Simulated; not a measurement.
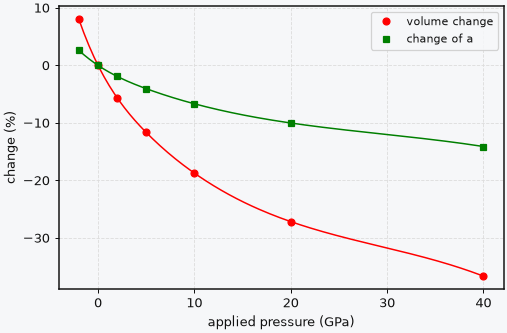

Caption: Volume change and change of a against applied pressure for SrTl, space group Pm-3m (No. 221).

The change of b equals the change of a; the change of c equals the change of a.

The volume change falls from 8.07 % at applied pressure −2 GPa to −36.64 % at 40 GPa. The change of a falls from 2.62 % at applied pressure −2 GPa to −14.11 % at 40 GPa. The solid is metallic at every point.

Calculation: volume, enthalpy and cell of a crystal along a series of hydrostatic pressures at zero temperature, keeping its symmetry; changes are against the given cell; the k mesh follows the cell and the gap; plane waves with PAW datasets, Γ-centred k mesh. Level: PBEsol, no spin polarisation.

wave cutoff 420 eV; occupations Gaussian; k mesh at zero pressure 10×10×10; smearing width at zero pressure 0.1 eV.

Cell as given: a = 4.021 Å, b = 4.021 Å, c = 4.021 Å, α = 90.00°, β = 90.00°, γ = 90.00°; 2 atoms.

Run times: 7 timed runs behind this (inputs of 2 atoms) took 12 to 21 s of wall time each (median 16 s), on one thread of Arm Neoverse V1. For example: PBEsol cell relaxation, 16 s. The hosts were shared, and the program was a development build.
